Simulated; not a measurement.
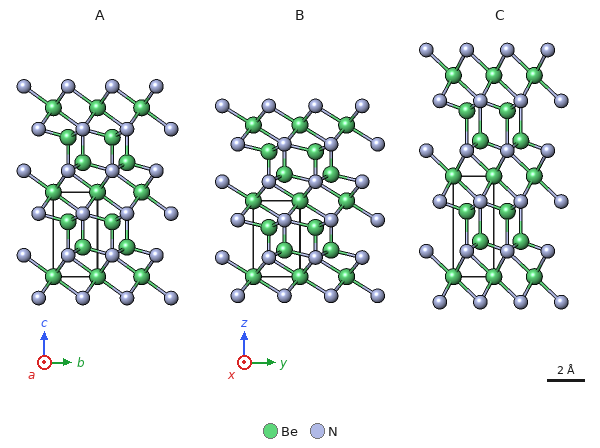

Solid Be3N2 (P-3m1): the ratio of the cell's length along z to its lengths across, counted as 1 for the reference, is changed at fixed volume (a c/a path), with the atoms kept at their fractional coordinates. x, y and z are the Cartesian axes of the input. The picture is a ball-and-stick view of the cell of the calculation, repeated 2 × 2 × 2 with one cell outlined, seen along the a axis.

All numbers below come from DFT PBEsol, scalar-relativistic, plane waves, PAW. Settings: plane-wave cutoff 420 eV; k-point mesh 12 × 12 × 6; occupations gaussian; smearing width 0.05 eV; no spin polarisation. Energies (free energies at the smearing named) are counted from the cell as listed in its source, which wasn't relaxed.

**Order these geometries by energy, lowest first.**

Lowest first: A (the relative ratio 1.00, 0 meV/atom), B (the relative ratio 0.85, 136 meV/atom), C (the relative ratio 1.30, 403 meV/atom). Over the whole scan: the lowest computed point lies at the relative ratio 1.00 (0 meV/atom). The unrelaxed reference is under a pressure of −3.5 GPa. The distortion keeps the space group P-3m1. At the relative ratio 1.30 the cell of the drawing goes a 2.818 → 2.582 Å, b 2.818 → 2.582 Å, c 4.667 → 5.559 Å.

Run times: 9 of the runs behind this (PBEsol single point; inputs of 5 atoms) took 1.2 to 1.3 s of wall time each (median 1.2 s), on one thread (processor not recorded). The program was a development build.
